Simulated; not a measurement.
```
Zn S
1.0
     3.80905    0.00000    0.00000
    -1.90453    3.29874    0.00000
     0.00000    0.00000   43.57653
Zn S
14 14
Direct
  0.00000 0.00000 0.14286
  0.66667 0.33333 0.78577
  0.66667 0.33333 0.07146
  0.00000 0.00000 0.57139
  0.33333 0.66667 0.21423
  0.00000 0.00000 0.71434
  0.66667 0.33333 0.64287
  0.33333 0.66667 0.35718
  0.33333 0.66667 0.00004
  0.00000 0.00000 0.42846
  0.00000 0.00000 0.92852
  0.66667 0.33333 0.28570
  0.66667 0.33333 0.49989
  0.33333 0.66667 0.85709
  0.00000 0.00000 0.98220
  0.00000 0.00000 0.19645
  0.66667 0.33333 0.33938
  0.66667 0.33333 0.69648
  0.00000 0.00000 0.76797
  0.33333 0.66667 0.91065
  0.33333 0.66667 0.26780
  0.66667 0.33333 0.55352
  0.33333 0.66667 0.41072
  0.33333 0.66667 0.05362
  0.00000 0.00000 0.48201
  0.00000 0.00000 0.62500
  0.66667 0.33333 0.83932
  0.66667 0.33333 0.12505
```

Space group P3m1; a cell that goes back to a database of computed crystals (as listed there, or changed since), not necessarily the ambient phase.

All numbers below come from DFT, r2SCAN, plane-wave PAW, default files, scalar-relativistic.

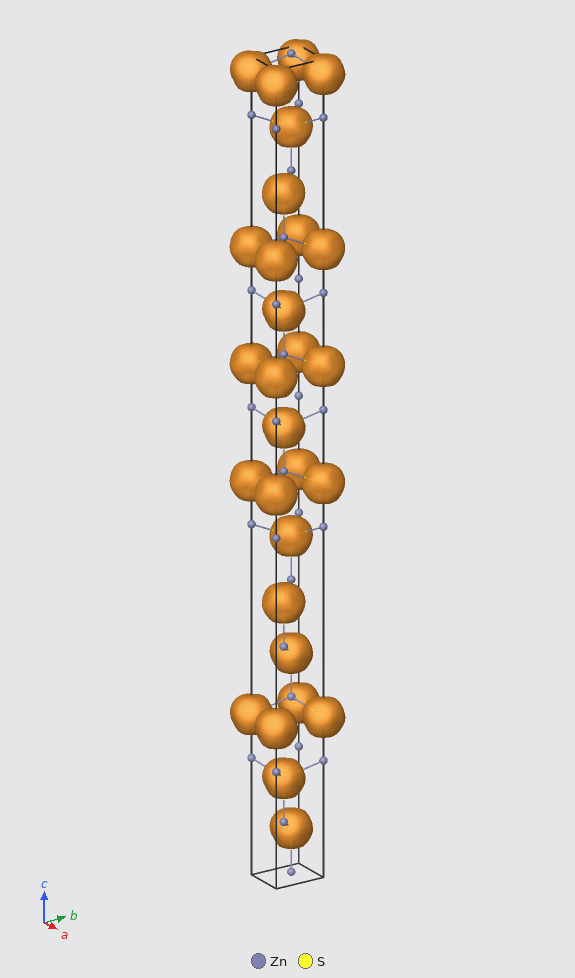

ZnS. Isosurface of the electron localisation function at 0.75 (orange), seen slightly off an axis. Core shells and regions of very low density are left out. Sticks mark near contacts.

Core electrons are frozen (PAW), and the valence fields are smoothed inside the atomic spheres.

> What do the ELF domains correspond to?

At this value the surface marks out 14 regions wrapped around S (the valence shell of each), counted in one cell of 28 atoms. Regions shared between cells count once. Profiles from the grid: Zn–S (2.33 Å): the ELF peaks at about 0.90 in the valence shell of S, 0.8 Å from its nucleus, and is about 0.60 at the midpoint.

> Does the calculation give a band gap?

It is gapped, with a Kohn–Sham gap of 2.7 eV on the k-point mesh, an upper bound to the gap of this method.

Timing: the run behind this (28 atoms in its input) took 2.4 min (wall time) on one thread of Intel Xeon 6975P-C (Granite Rapids). Launch command: `dft run input.yaml --threads 1 --pin off --max-ram 2560MiB --backend cpu --events-out ev --progress --plain --runs-dir out`. The host was shared, so the time is rough. The program was a development build.
